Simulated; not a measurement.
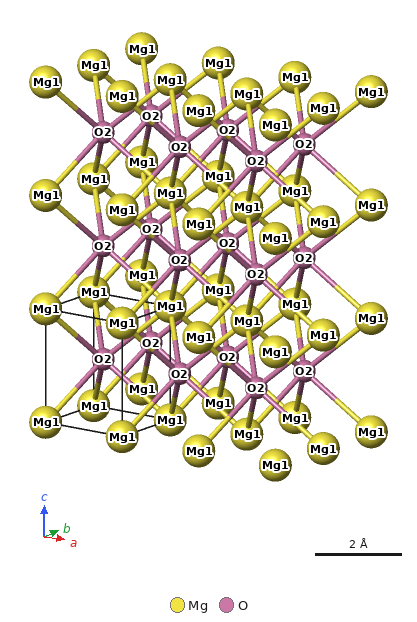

Fig. 1: The input geometry of run 1 (ball-and-stick view of the cell of the calculation, repeated 3 × 2 × 3, seen slightly off an axis; atoms are numbered from 1 in the order of the input). Near neighbours in the crystal (not all of them lie inside the picture): Mg has 6 O at 2.16 Å; O has 6 Mg at 2.16 Å.

**MgO: a changed input and its effect**

System: MgO (P-6m2, 2 atoms in the cell).
Method of run 1: Kohn-Sham DFT of a periodic cell, LDA, all-electron LAPW, scalar-relativistic, no spin polarisation.

The structure derives from a Materials Project entry. Text and figures count atoms from 1; the logs count them from 0 in places.

**The input, run 1**
```yaml
crystal:
  lattice:
    - [2.9380209034, 0.0, 0.0]
    - [-1.4690104517, 2.5444007392, 0.0]
    - [0.0, 0.0, 2.67968]
  atoms:
    - { symbol: Mg, position: [0.0, 0.0, 0.0] }
    - { symbol: O, position: [0.3333333333, 0.6666666667, 0.5] }
kpoints:
  mp_grid: { grid: [10, 10, 10] }
scf:
  occupations: { method: gaussian, width: 0.05 }
hamiltonian:
  xc: lda
  pseudopotentials: { kind: all_electron, lapw: { basis_error: 0.001 } }
output:
  forces: true
  stress: true
  eigenvalues: true
```

Command:
```bash
dft run input.yaml --threads 1 --pin off --max-ram 3072MiB --backend cpu --events-out ev --progress --plain --runs-dir out
```

Hardware: 1 thread of Intel Xeon @ 2.70GHz, 189 GiB of memory available, shared host.

**Output, shortened to warnings, some set-up lines, iterations and results (run 1)**
```
Basis set: ecut = 295.01245712617606 eV, 229 PW (Γ), exchange–correlation at level 2
Symmetry: 12 space group operations
k-points: 84 of 1000 (time reversal used)
Initial density: superposition of atomic densities (chi_scale 0.1, normalization cell, long waves kept (reshape's long-wave potential 0.00 eV rms))
[...]
SCF iter   1: F=—  HF=-7469.696911 eV  |F-HF|=—  |Δ(HF+E_count)|=         —  Δρ=1.01e-1  dr2=2.53e0  ethr=1.58e-2  ⟨swp⟩=2.0  Hψ=6996  notcnv=0
SCF iter   2: F=—  HF=-7468.407936 eV  |F-HF|=—  |Δ(HF+E_count)|=    1.29e0  Δρ=2.51e-2  dr2=8.30e-2  ethr=5.20e-4  ⟨swp⟩=2.3  Hψ=5507  notcnv=0
SCF iter   3: F=—  HF=-7467.977311 eV  |F-HF|=—  |Δ(HF+E_count)|=   4.31e-1  Δρ=1.62e-2  dr2=6.95e-2  ethr=5.18e-4  ⟨swp⟩=3.0  Hψ=3408  notcnv=0
SCF iter   4: F=—  HF=-7467.953835 eV  |F-HF|=—  |Δ(HF+E_count)|=         —  Δρ=1.39e-3  dr2=4.17e-4  ethr=4.34e-4  ⟨swp⟩=2.0  Hψ=3025  notcnv=0
SCF iter   5: F=—  HF=-7467.953530 eV  |F-HF|=—  |Δ(HF+E_count)|=   3.06e-4  Δρ=1.20e-4  dr2=1.44e-6  ethr=2.60e-6  ⟨swp⟩=2.0  Hψ=2692  notcnv=0
SCF iter   6: F=—  HF=-7467.953527 eV  |F-HF|=—  |Δ(HF+E_count)|=   2.11e-6  Δρ=1.15e-5  dr2=1.03e-8  ethr=8.98e-9  ⟨swp⟩=3.0  Hψ=2919  notcnv=0
SCF iter   7: F=-7467.953527 eV  HF=-7467.953527 eV  |F-HF|=1.19e-9  |Δ(HF+E_count)|=   3.56e-7  Δρ=2.68e-6  dr2=6.73e-10  ethr=6.45e-11  ⟨swp⟩=2.8  Hψ=2815  notcnv=0
SCF 1 converged in 7 iterations: F = -7467.953527 eV  dr2 = 6.73e-10
SCF converged after 7 iterations
Free energy (F): -7467.953527 eV
Harris-Foulkes:  -7467.953527 eV  (|F-HF|=1.19e-9)
Internal energy: -7467.953527 eV  (E = F + TS)
E sigma→0 (E₀):  -7467.953527 eV
Fermi energy:    8.757725 eV
--- Per-component energies (eV) ---
  E_band       = -313.278980
  E_kinetic    = 7458.202221
  E_xc         = -647.137333
  E_electrostatic = -14279.018415  (all electrons and nuclei)
  E_smearing   = -0.000000  (= −TS)
  E_closure    = 0.000000  (closes the sum)
  E_atoms      = -7455.442957  (free atoms, spherical and without spin; not in F)
  Σ components = -7467.953527   (vs F -7467.953527, Δ=0.00e0)
  Basis errors (estimates in eV, not in F): energy 3.7e-4 per atom: plane waves 3.4e-4 (1.9e-4 summed), levels above the bands 0.0e0, relativity 3.8e-9, radial functions 2.9e-5, core shells 1.8e-6; eigenvalues (radial functions only) 1.2e-5; not estimated: angular momenta, meshes, grids; target …
--- Forces (eV/Å), atoms counted from 1 ---
  atom   1  Mg     0.00000000    -0.00000000    -0.00000000
  atom   2  O      0.00000000     0.00000000    -0.00000000
  max |Σ_I F_I| component: 5.32e-17 eV/Å
--- Stress (GPa, compression-positive) ---
       -8.769011       0.000000       0.000000
        0.000000      -8.769011       0.000000
        0.000000       0.000000     -10.031058
  P = ⅓ Tr σ = -9.1897 GPa (-91.897 kbar)
```

For run 2 the input was changed thus:
```diff
-    - [2.9380209034, 0.0, 0.0]
-    - [-1.4690104517, 2.5444007392, 0.0]
-    - [0.0, 0.0, 2.67968]
+    - [2.9574785625, 0.0, 0.0]
+    - [-1.4787392813, 2.5612515663, 0.0]
+    - [0.0, 0.0, 2.6974267424]
```

How does run 2 compare with run 1?

With the same functional and potentials, run 2 lies 12.9 meV per atom higher. The gap on the mesh goes from 2.96 to 2.81 eV. The pressure goes from −9.19 to −11.47 GPa. The volume per atom goes from 10.02 to 10.22 Å³. The cell is scaled evenly with the atoms at fixed fractional positions, so −ΔP/Δ ln V estimates the bulk modulus midway between the two volumes: about 120 GPa. The number of SCF iterations is the same.

**Output, shortened to warnings, some set-up lines, iterations and results (run 2)**
```
Basis set: ecut = 290.6438228483396 eV, 229 PW (Γ), exchange–correlation at level 2
Symmetry: 12 space group operations
k-points: 84 of 1000 (time reversal used)
Initial density: superposition of atomic densities (chi_scale 0.1, normalization cell, long waves kept (reshape's long-wave potential 0.00 eV rms))
[...]
SCF iter   1: F=—  HF=-7469.668754 eV  |F-HF|=—  |Δ(HF+E_count)|=         —  Δρ=9.97e-2  dr2=2.53e0  ethr=1.58e-2  ⟨swp⟩=2.0  Hψ=6995  notcnv=0
SCF iter   2: F=—  HF=-7468.403478 eV  |F-HF|=—  |Δ(HF+E_count)|=    1.27e0  Δρ=2.55e-2  dr2=9.00e-2  ethr=5.64e-4  ⟨swp⟩=2.2  Hψ=5501  notcnv=0  defer=1
SCF iter   3: F=—  HF=-7467.952200 eV  |F-HF|=—  |Δ(HF+E_count)|=   4.51e-1  Δρ=1.62e-2  dr2=7.17e-2  ethr=5.63e-4  ⟨swp⟩=3.0  Hψ=3408  notcnv=0
SCF iter   4: F=—  HF=-7467.928030 eV  |F-HF|=—  |Δ(HF+E_count)|=         —  Δρ=1.50e-3  dr2=5.11e-4  ethr=4.48e-4  ⟨swp⟩=2.0  Hψ=3024  notcnv=0
SCF iter   5: F=—  HF=-7467.927669 eV  |F-HF|=—  |Δ(HF+E_count)|=   3.61e-4  Δρ=1.29e-4  dr2=1.99e-6  ethr=3.20e-6  ⟨swp⟩=2.0  Hψ=2690  notcnv=0
SCF iter   6: F=—  HF=-7467.927666 eV  |F-HF|=—  |Δ(HF+E_count)|=   2.61e-6  Δρ=1.14e-5  dr2=1.16e-8  ethr=1.24e-8  ⟨swp⟩=2.9  Hψ=2872  notcnv=0
SCF iter   7: F=-7467.927666 eV  HF=-7467.927666 eV  |F-HF|=1.39e-9  |Δ(HF+E_count)|=   3.38e-7  Δρ=2.62e-6  dr2=6.61e-10  ethr=7.28e-11  ⟨swp⟩=2.8  Hψ=2802  notcnv=0
SCF 1 converged in 7 iterations: F = -7467.927666 eV  dr2 = 6.61e-10
SCF converged after 7 iterations
Free energy (F): -7467.927666 eV
Harris-Foulkes:  -7467.927666 eV  (|F-HF|=1.39e-9)
Internal energy: -7467.927666 eV  (E = F + TS)
E sigma→0 (E₀):  -7467.927666 eV
Fermi energy:    8.453031 eV
--- Per-component energies (eV) ---
  E_band       = -317.063329
  E_kinetic    = 7457.249877
  E_xc         = -646.848183
  E_electrostatic = -14278.329360  (all electrons and nuclei)
  E_smearing   = -0.000000  (= −TS)
  E_closure    = 0.000000  (closes the sum)
  E_atoms      = -7455.442957  (free atoms, spherical and without spin; not in F)
  Σ components = -7467.927666   (vs F -7467.927666, Δ=0.00e0)
  Basis errors (estimates in eV, not in F): energy 3.8e-4 per atom: plane waves 3.5e-4 (2.0e-4 summed), levels above the bands 0.0e0, relativity 3.7e-9, radial functions 2.8e-5, core shells 1.5e-6; eigenvalues (radial functions only) 1.1e-5; not estimated: angular momenta, meshes, grids; target …
--- Forces (eV/Å), atoms counted from 1 ---
  atom   1  Mg     0.00000000     0.00000000    -0.00000000
  atom   2  O      0.00000000    -0.00000000    -0.00000000
  max |Σ_I F_I| component: 1.36e-17 eV/Å
--- Stress (GPa, compression-positive) ---
      -10.845718      -0.000000       0.000000
       -0.000000     -10.845718       0.000000
        0.000000       0.000000     -12.719011
  P = ⅓ Tr σ = -11.4701 GPa (-114.701 kbar)
```

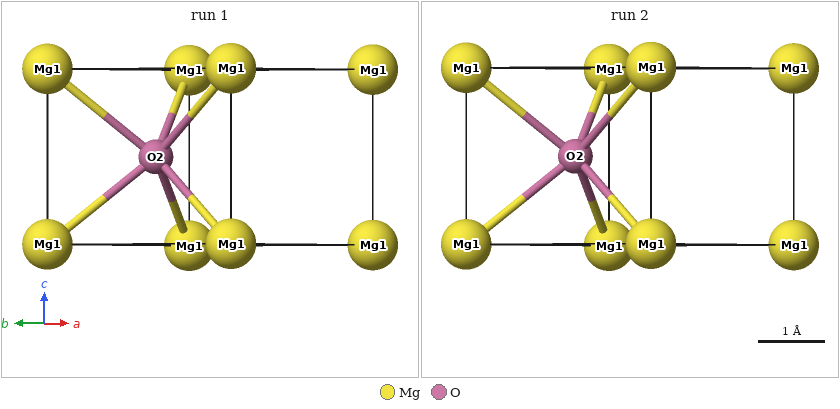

Fig. 2: The two input geometries at one scale (ball-and-stick view of the cell of the calculation, seen at an oblique angle). No atom moves by more than 0.005 Å relative to the cell. The volume changes by +2.0 %, with a = b 2.938 → 2.957 Å (+0.7 %), c 2.680 → 2.697 Å (+0.7 %). Among the contacts that change: Mg1–O2 2.162 → 2.176 Å.

**The two runs side by side**

| quantity | run 1 | run 2 |
| --- | --- | --- |
| outcome | converged | converged |
| free energy per atom (eV) | −3733.9768 | −3733.9638 |
| gap on the mesh (eV) | 2.96 | 2.81 |
| pressure (GPa) | −9.19 | −11.47 |
| volume per atom (Å³) | 10.02 | 10.22 |
| largest force (eV/Å) | 0.000 | 0.000 |
| SCF iterations | 7 | 7 |
| irreducible k-points | 84 | 84 |
| plane waves at Γ | 229 | 229 |
| wall time (shared host) | 11 s | 13 s |

For run 1: The cell is under a tension of 9.2 GPa at this level, so it is not at its volume of zero pressure. For run 2: The cell is under a tension of 11.5 GPa at this level, so it is not at its volume of zero pressure.
